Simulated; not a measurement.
A structure file:

```
K Mg Cl
1.0
     6.99847    0.00000    0.00000
     0.00000    9.91599    0.00000
     0.00000    0.00000    6.95587
K Mg Cl
4 4 12
Cartesian
  3.2630 2.4790 0.0474
  0.2362 7.4370 3.5253
  6.7623 2.4790 3.4306
  3.7354 7.4370 6.9085
  3.4992 0.0000 3.4779
  0.0000 0.0000 0.0000
  0.0000 4.9580 0.0000
  3.4992 4.9580 3.4779
  1.4912 4.6998 1.9990
  2.0080 5.2162 5.4769
  4.9905 0.2582 1.4789
  5.5072 9.6578 4.9569
  6.9545 7.4370 0.3575
  3.5432 2.4790 3.8354
  3.4553 7.4370 3.1205
  0.0440 2.4790 6.5984
  5.5072 5.2162 4.9569
  4.9905 4.6998 1.4789
  2.0080 9.6578 5.4769
  1.4912 0.2582 1.9990
```

**Characterise the structure given above.**

Chemical formula KMgCl$_{3}$. The symmetry is that of Pnma (No. 62), on a primitive orthorhombic lattice. In the cell are 4 K, 4 Mg, 12 Cl, which makes 4 formula units. Each K has ten Cl at 3.16 to 3.80 Å. Each Mg atom is coordinated by six Cl in an octahedral arrangement at 2.51 Å. Cl takes two kinds of site: 8d with three K and two Mg in a distorted square pyramidal arrangement (3.16 to 3.45 Å to K, 2.51 Å to Mg); 4c with four K and two Mg in a distorted octahedral arrangement (3.18 to 3.80 Å to K, 2.51 Å to Mg). The bonds build a three-dimensional framework.

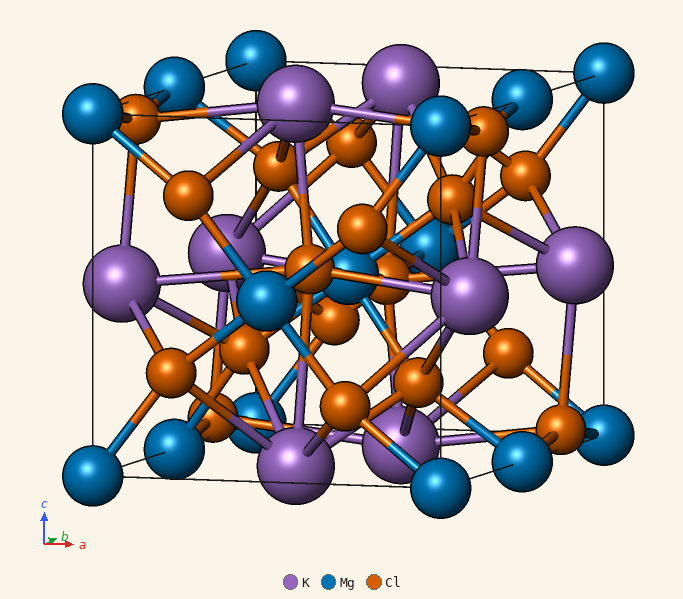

We look at a ball-and-stick model of the crystal slightly off an axis. The frame is the conventional unit cell; atoms at its boundary are shown with their periodic copies.

The cell started as a structure listed in the Materials Project. Earlier steps of the study may have refined or changed the cell and positions. A calculation with the program used it as input.

The run behind this (20 atoms in its input) took 3.1 min of wall time on one thread of Arm Neoverse V1. Launch command: `dft run input.yaml --threads 1 --pin off --max-ram 2560MiB --backend cpu --events-out ev --progress --plain --runs-dir out`. The host was shared, and the program was a development build.
